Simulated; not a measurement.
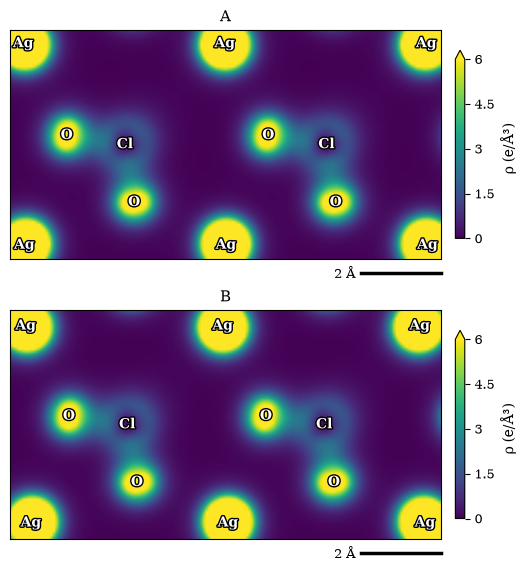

AgClO4. The valence charge density (pseudo) of two cells that differ in size and shape, on the (001) plane of each (indices in the axes of the calculation cell), at one length scale and on one colour scale: A has 15.2 Å³ an atom and B 14.3.

Computed with DFT PBE+D3(BJ), scalar-relativistic, plane waves, PAW.

The larger cell:

```
Ag Cl O
1.0
    -2.52933    2.52933    3.55619
     2.52933   -2.52933    3.55619
     2.52933    2.52933   -3.55619
Ag Cl O
1 1 4
Direct
  0.50000 0.50000 0.00000
  0.00000 0.00000 0.00000
  0.28796 0.28796 0.33266
  0.71204 0.04470 0.00000
  0.95530 0.95530 0.66734
  0.04470 0.71204 0.00000
```

The smaller cell: a = 4.931 Å, b = 4.931 Å, c = 4.931 Å, α = 119.12°, β = 119.12°, γ = 91.53°.

What changes from the larger cell to the smaller?

From the larger cell to the smaller, the shortest Ag–O contact goes from 2.54 to 2.50 Å, and the density at its midpoint from 0.22 to 0.24 e/Å³; Cl–O goes from 1.47 to 1.47 Å; the pressure goes from −1.7 to 0.0 GPa.

Wall time of the runs with 6 atoms in the input: PBE+D3(BJ) fixed-volume relaxation, 8.2 s on 2 threads of AMD EPYC 9B45 (Zen 5); PBE+D3(BJ) cell relaxation, 45 s on one thread of Arm Neoverse V1. Each time covers all that its run computed. The hosts were shared, so the times are rough. The program was a development build.
